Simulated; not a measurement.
## Run report: NiO, single-point calculation (part 2 of 2)

Continued. System: NiO (10 atoms in the cell). Method: DFT, PBE, plane waves, PAW, spin-polarised; cutoff 420 eV, 1×1×1 k-mesh, Gaussian smearing of 0.05 eV, collinear spins. The structure derives from an entry of the Crystallography Open Database. Some settings of this run were made unusual or wrong on purpose.

Geometry of the input (Å; fractional positions):
```
8.8900  0.0000  0.0000
0.0000  7.6300  0.0000
0.0000  0.0000  9.3100
Ni 0.4978  0.6181  0.5005
O  0.3535  0.6281  0.5004
O  0.6439  0.5972  0.5006
Ni 0.4906  0.4091  0.4121
Ni 0.4906  0.4098  0.5899
O  0.4886  0.5568  0.3695
O  0.4885  0.5578  0.6317
Ni 0.3303  0.4735  0.5008
Ni 0.6533  0.4412  0.5010
O  0.5631  0.3055  0.5013
```

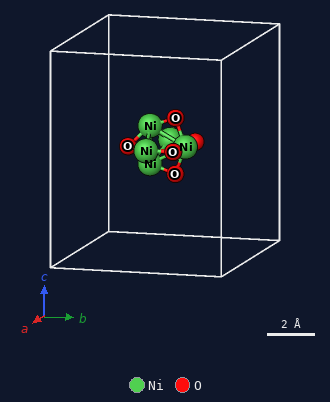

*The structure (ball-and-stick view of the cell of the calculation, with the vacuum cut short, seen slightly off an axis). An atom can appear more than once, as a periodic image.*

What the program printed, continued:
```
SCF iter   1: F=—  HF=-31902.158318 eV  |F-HF|=—  |Δ(HF+E_count)|=         —  Δρ=5.89e-3 (↑4.33e-3 ↓5.89e-3)  dr2=2.47e-1  dr2_m=7.79e-2  M=2.000 μB ∫|m|=2.092 μB  ethr=8.33e-7  ⟨swp⟩=10.0  Hψ=1308  notcnv=0
preconditioner: auto → Resta (q_TF=auto, 2.069 Å⁻¹)  ε∞=1.9  [insulator: Δε(μ)=0.323 eV  Ē_g=13.817 eV  σ=0.050 eV  W_gap=1.00  n_scr=86 (ndim 8)  ℏωp=13.2 eV  f_vac=0.811  D(μ)=0.00/eV (n_scr^D=0)  ε∞_Penn≈1.9  vacuum switching on, ρ_ref=1.4e-2 e/Å³]
spin=Collinear: Resta preconditioning applied to the charge; magnetization (m = ρ↑ − ρ↓) channel mixes plain (no charge-response kernel on spin).
SCF iter   2: F=—  HF=-31902.151380 eV  |F-HF|=—  |Δ(HF+E_count)|=   6.94e-3  Δρ=1.61e-3 (↑1.61e-3 ↓1.13e-3)  dr2=2.83e-2  dr2_m=9.15e-4  M=2.000 μB ∫|m|=2.073 μB  ethr=8.33e-7  ⟨swp⟩=12.0  Hψ=1472  notcnv=0
SCF iter   3: F=—  HF=-31902.146846 eV  |F-HF|=—  |Δ(HF+E_count)|=   4.53e-3  Δρ=3.54e-4 (↑3.54e-4 ↓3.00e-4)  dr2=3.79e-3  dr2_m=5.10e-5  M=2.000 μB ∫|m|=2.072 μB  ethr=8.33e-7  ⟨swp⟩=10.0  Hψ=1084  notcnv=0
SCF iter   4: F=—  HF=-31902.146372 eV  |F-HF|=—  |Δ(HF+E_count)|=   4.74e-4  Δρ=1.48e-4 (↑1.48e-4 ↓1.25e-4)  dr2=3.05e-4  dr2_m=1.83e-5  M=2.000 μB ∫|m|=2.072 μB  ethr=8.33e-7  ⟨swp⟩=7.5  Hψ=941  notcnv=0
SCF iter   5: F=—  HF=-31902.146337 eV  |F-HF|=—  |Δ(HF+E_count)|=   3.49e-5  Δρ=2.25e-5 (↑1.74e-5 ↓2.25e-5)  dr2=7.45e-6  dr2_m=6.32e-7  M=2.000 μB ∫|m|=2.072 μB  ethr=2.54e-7  ⟨swp⟩=5.0  Hψ=640  notcnv=0
SCF iter   6: F=—  HF=-31902.146336 eV  |F-HF|=—  |Δ(HF+E_count)|=   1.29e-6  Δρ=6.12e-6 (↑6.12e-6 ↓3.60e-6)  dr2=5.18e-7  dr2_m=2.87e-8  M=2.000 μB ∫|m|=2.071 μB  ethr=6.21e-9  ⟨swp⟩=3.0  Hψ=414  notcnv=0
SCF iter   7: F=-31902.146336 eV  HF=-31902.146336 eV  |F-HF|=3.01e-8  |Δ(HF+E_count)|=   6.24e-8  Δρ=1.65e-6 (↑1.11e-6 ↓1.65e-6)  dr2=2.85e-8  dr2_m=2.65e-9  M=2.000 μB ∫|m|=2.071 μB  ethr=8.33e-11  ⟨swp⟩=4.0  Hψ=594  notcnv=0
SCF iter   8: F=-31902.146336 eV  HF=-31902.146336 eV  |F-HF|=3.00e-8  |Δ(HF+E_count)|=  2.18e-11  Δρ=1.64e-6 (↑1.11e-6 ↓1.64e-6)  dr2=2.84e-8  dr2_m=2.65e-9  M=2.000 μB ∫|m|=2.071 μB  ethr=2.38e-11  ⟨swp⟩=2.5  Hψ=654  notcnv=0
SCF 2 converged in 8 iterations: F = -31902.146336 eV  dr2 = 2.84e-8
Following a flipped spin beside the converged state, stage 2: an SCF sets out from the point that it leads to. Its free energy F lies at F - F(close) = +8.727e-2 eV
iter 1 solved again at ethr=2.54e-7 eV; its pass at ethr=8.33e-7 eV (dr2=3.05e-4 eV) is discarded
SCF iter   1: F=—  HF=-31902.061105 eV  |F-HF|=—  |Δ(HF+E_count)|=         —  Δρ=1.99e-4 (↑1.99e-4 ↓1.86e-4)  dr2=3.05e-4  dr2_m=1.14e-4  M=0.000 μB ∫|m|=1.590 μB  ethr=2.54e-7  ⟨swp⟩=8.5  Hψ=1521  notcnv=0
preconditioner: auto → Resta (q_TF=auto, 2.069 Å⁻¹)  ε∞=1.9  [insulator: Δε(μ)=0.355 eV  Ē_g=13.822 eV  σ=0.050 eV  W_gap=1.00  n_scr=86 (ndim 8)  ℏωp=13.2 eV  f_vac=0.811  D(μ)=0.00/eV (n_scr^D=0)  ε∞_Penn≈1.9  vacuum switching on, ρ_ref=1.4e-2 e/Å³]
spin=Collinear: Resta preconditioning applied to the charge; magnetization (m = ρ↑ − ρ↓) channel mixes plain (no charge-response kernel on spin).
SCF iter   2: F=—  HF=-31902.061232 eV  |F-HF|=—  |Δ(HF+E_count)|=   1.27e-4  Δρ=7.73e-5 (↑7.04e-5 ↓7.73e-5)  dr2=7.99e-5  dr2_m=3.79e-6  M=-0.000 μB ∫|m|=1.599 μB  ethr=2.54e-7  ⟨swp⟩=7.0  Hψ=972  notcnv=0
SCF iter   3: F=—  HF=-31902.061222 eV  |F-HF|=—  |Δ(HF+E_count)|=   1.02e-5  Δρ=1.78e-5 (↑1.78e-5 ↓1.72e-5)  dr2=5.50e-6  dr2_m=2.47e-7  M=-0.000 μB ∫|m|=1.600 μB  ethr=6.65e-8  ⟨swp⟩=5.0  Hψ=608  notcnv=0
SCF iter   4: F=—  HF=-31902.061221 eV  |F-HF|=—  |Δ(HF+E_count)|=   7.12e-7  Δρ=8.16e-6 (↑8.16e-6 ↓6.72e-6)  dr2=1.40e-6  dr2_m=2.85e-8  M=-0.000 μB ∫|m|=1.601 μB  ethr=4.58e-9  ⟨swp⟩=4.0  Hψ=488  notcnv=0
SCF iter   5: F=—  HF=-31902.061221 eV  |F-HF|=—  |Δ(HF+E_count)|=   1.32e-7  Δρ=1.87e-6 (↑1.77e-6 ↓1.87e-6)  dr2=6.13e-8  dr2_m=2.80e-9  M=-0.000 μB ∫|m|=1.601 μB  ethr=8.33e-11  ⟨swp⟩=4.5  Hψ=633  notcnv=0
SCF iter   6: F=-31902.061221 eV  HF=-31902.061221 eV  |F-HF|=4.49e-9  |Δ(HF+E_count)|=   5.48e-9  Δρ=5.26e-7 (↑5.26e-7 ↓3.73e-7)  dr2=4.50e-9  dr2_m=2.58e-10  M=-0.000 μB ∫|m|=1.601 μB  ethr=5.11e-11  ⟨swp⟩=3.0  Hψ=504  notcnv=0
SCF iter   7: F=-31902.061221 eV  HF=-31902.061221 eV  |F-HF|=4.54e-9  |Δ(HF+E_count)|=  1.46e-11  Δρ=5.29e-7 (↑5.29e-7 ↓3.75e-7)  dr2=4.54e-9  dr2_m=2.60e-10  M=-0.000 μB ∫|m|=1.601 μB  ethr=3.75e-12  ⟨swp⟩=2.5  Hψ=532  notcnv=0
SCF 3 converged in 7 iterations: F = -31902.061221 eV  dr2 = 4.54e-9
  greatest PAW one-centre occupation: 1.277 electrons in one spin orbital (limit 2), on the Ni atom at site 4 (counted from 0), in its partial waves of l = 1
SCF converged after 22 iterations
Magnetization: 2.0000 μB (61.0000 up, 59.0000 down)
Absolute magnetization: 2.0907 μB (∫|ρ↑−ρ↓|, with the PAW one-centre terms)
Spin contamination: 0.0050 ħ² per cell (⟨S²⟩ above its minimum at these occupations)
Per-site moments (μB) at R_I (Å): [(0.053579804678625734, 0.5300671059854003), (0.05882235640747524, 0.49392981754186127), (0.07091473809722908, 0.49233298426786626), (0.24045762568583764, 0.4927409389931465), (0.24051856410130826, 0.49276174773290743), (0.15875792936714955, 0.4927409389931465), (0.15878660072346568, 0.49276174773290743), (0.06005261437381371, 0.49392981754186127), (0.08961868836904399, 0.49233298426786626), (0.03922263328900672, 0.5402001081340075)]
Free energy (F): -31902.146336 eV
Harris-Foulkes:  -31902.146336 eV  (|F-HF|=1.48e-8)
Internal energy: -31902.146336 eV  (E = F + TS)
E sigma→0 (E₀):  -31902.146336 eV
Entropy (-TS):   -0.000000 eV (-0.000 meV/atom)
Fermi energy:    -0.829956 eV
--- Per-component energies (eV) ---
  E_band       = -4056.198810
  E_kinetic    = 2491.383628
  E_local      = -86645.343592  (includes V_loc(G=0)·N_el)
  E_nonlocal   = 3654.393604
  E_hartree    = 40205.385771
  E_xc         = -821.444412
  E_vxc        = -1056.145095  (∫ρ·V_xc dr)
  E_paw        = -9021.600716  (= ΣΔE_a)
  E_vpaw       = -2911.273757  (= ΣTr[D̂ρ^β])
  E_aug_tail   = 0.016459  (compensation charges beyond the density's cutoff)
  E_ewald      = 18235.062922
  E_smearing   = -0.000000  (= −TS)
  E_closure    = -0.000000  (closes the sum)
  Σ components = -31902.146336   (vs F -31902.146336, Δ=0.00e0)
--- Forces (eV/Å), atoms counted from 1 ---
  atom   1  Ni    14.53370748    62.69843546    -0.18860947
  atom   2  O    -40.12349638    61.98163219    -0.21439678
  atom   3  O     40.07127492    61.59496962    -0.16854801
  atom   4  Ni   -20.16528098   -58.89148553   -49.20598275
  atom   5  Ni   -20.20606638   -58.56431179    49.56941634
  atom   6  O     -1.99450280    47.45536513   -63.94958806
  atom   7  O     -2.05800837    47.83035617    63.65578055
  atom   8  Ni   -50.96041924   -56.07581964     0.15766606
  atom   9  Ni    68.26401684   -37.79659221     0.13819874
  atom  10  O     12.63867294   -70.23285436     0.20610553
  max |Σ_I F_I| component: 3.05e-4 eV/Å
--- Band table (eV) ---
  k-point 0 ↑: bands = ["-110.9403", "-110.1570", "-109.4253", "-108.4486", "-107.0399", "-73.5746", "-72.8227", "-72.6081", "-71.7826", "-71.6142", "-71.3612", "-70.3384", "-69.8190", "-69.7546", "-69.3661", "-68.3464", "-68.1760", "-67.2418", "-66.7328", "-66.2548", "-28.9868", "-27.1542", "-25.9917", "-25.9893", "-24.1206", "-18.4928", "-17.2500", "-15.9294", "-15.6126", "-15.1848", "-15.1167", "-14.3093", "-13.7429", "-13.1106", "-12.3206", "-12.1227", "-11.8268", "-11.1874", "-10.7343", "-10.4687", "-9.7078", "-8.7566", "-8.2644", "-7.7653", "-7.3100", "-6.8504", "-6.2307", "-5.6927", "-5.2744", "-4.9086", "-4.2108", "-4.1843", "-3.9822", "-3.4841", "-3.3705", "-2.8081", "-2.2550", "-1.8251", "-1.2168", "-1.0871", "-0.9961", "-0.6639", "0.0029", "0.8076", "0.9044", "2.1193", "2.8667", "3.0820", "3.2846", "3.4386", "3.5175", "4.0900", "4.3841", "4.5060", "4.9209", "5.0471", "5.1356", "5.2379"]
  k-point 0 ↓: bands = ["-110.8241", "-109.7983", "-109.0065", "-108.2603", "-106.9341", "-73.1335", "-72.5484", "-72.5153", "-71.6469", "-71.2957", "-71.0841", "-69.9903", "-69.6812", "-69.3459", "-69.2420", "-68.1200", "-67.9687", "-67.1323", "-66.5993", "-66.1212", "-28.8024", "-26.9670", "-25.7141", "-25.6331", "-23.9280", "-18.1737", "-17.0374", "-15.7585", "-15.3907", "-14.9902", "-14.9525", "-14.0579", "-13.6067", "-12.9282", "-12.0619", "-11.9231", "-11.5864", "-10.9146", "-10.5637", "-10.1536", "-9.3329", "-8.5417", "-8.1011", "-7.5853", "-7.0323", "-6.6530", "-5.9505", "-5.5120", "-5.1229", "-4.7347", "-4.0171", "-3.9853", "-3.7892", "-3.2747", "-3.1314", "-2.6135", "-2.0956", "-1.6471", "-1.0492", "-0.5082", "-0.3829", "-0.2582", "0.1691", "0.9946", "1.1159", "2.2347", "2.9718", "3.1339", "3.3940", "3.5020", "3.6650", "4.1743", "4.4619", "4.5751", "5.0257", "5.1142", "5.2281", "5.3400"]
```

Outcome:

```json
{"quantity": "outcome", "value": "converged"}
{"quantity": "electrons treated", "value": "120"}
{"quantity": "free energy", "value": "−31902.1463 eV"}
{"quantity": "Fermi energy", "value": "−0.830 eV"}
{"quantity": "gap on the k-point mesh", "value": "0.33 eV"}
{"quantity": "net moment of the cell", "value": "2.00 μB"}
{"quantity": "integrated absolute moment", "value": "2.09 μB"}
{"quantity": "largest force (length of the vector)", "value": "79.659 eV/Å"}
{"quantity": "wall time", "value": "21 s (CPU time 77 s)"}
{"quantity": "peak memory", "value": "0.76 GiB"}
```

The input was spoiled on purpose: a lattice far too small (`crystal.lattice`). The atoms are squeezed together and the pressure is enormous. The program still converged; that alone doesn't make its numbers results for the intended system. The mesh needn't hold the band edges, so the true gap of this method can differ.

Hardware: 4 threads of AMD EPYC 9R45 (Zen 5). The host was shared, and the program was a development build.
